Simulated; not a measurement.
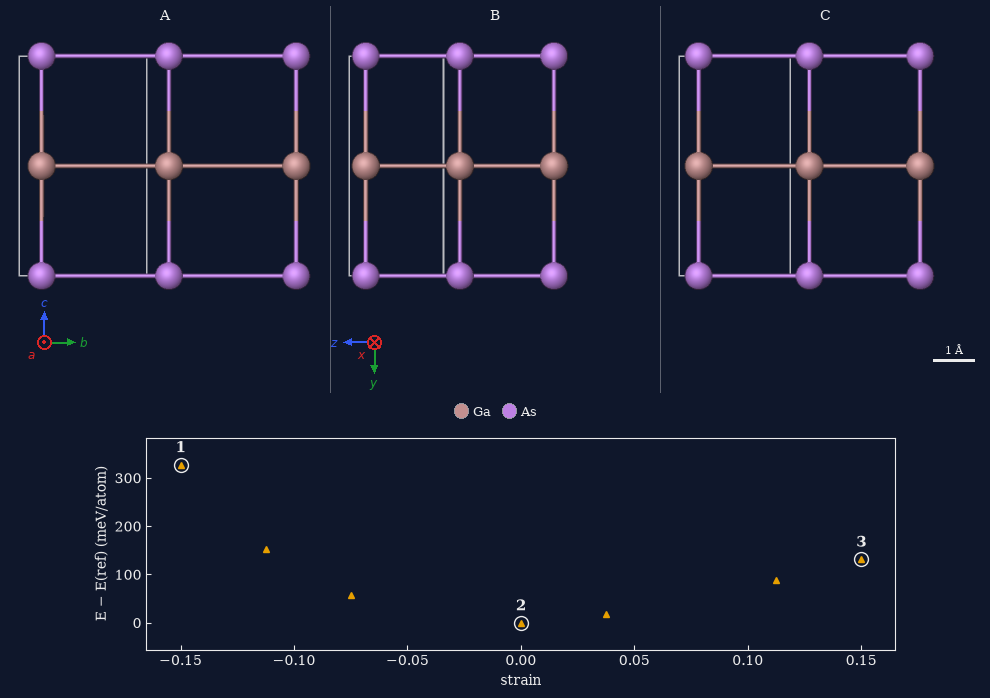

Solid GaAs (Pmm2): the cell is strained along z alone, with the atoms kept at their fractional coordinates. x, y and z are the Cartesian axes of the input. The frames are shuffled; the numbered points of the plot belong to them. The picture is a ball-and-stick view of the cell of the calculation, reduced to other axes, repeated 3 × 3 × 1 with one cell outlined, seen along the a axis. Lengths and directions refer to the drawn axes.

Computed with DFT PBE, scalar-relativistic, plane waves, PAW. (plane-wave cutoff 420 eV; k-point mesh 22 × 12 × 22; occupations gaussian; smearing width 0.15 eV; no spin polarisation). Energies (free energies at the smearing named) are counted from the relaxed crystal.

### Match the frames to the points.

Point 1 is frame B (the strain −0.15, 328 meV/atom); 2 is frame C (the strain 0.00, 0 meV/atom); 3 is frame A (the strain 0.15, 132 meV/atom). Of the computed points the lowest is at the strain 0.00, 0 meV/atom. At the ends of the scan the energy is 328 meV/atom (−0.15) and 132 meV/atom (0.15). The distortion keeps the space group Pmm2. At the strain −0.15 the cell of the drawing goes b 2.744 → 2.333 Å.

Run times: 7 of the runs behind this (PBE single point; inputs of 2 atoms) took 15 to 25 s of wall time each (median 20 s), on one thread of AMD EPYC 9R45 (Zen 5). Launch command: `dft run input.yaml --threads 1 --pin off --max-ram 2560MiB --backend cpu --events-out ev --progress --plain --runs-dir out`. The hosts were shared with other jobs. The program was a development build.
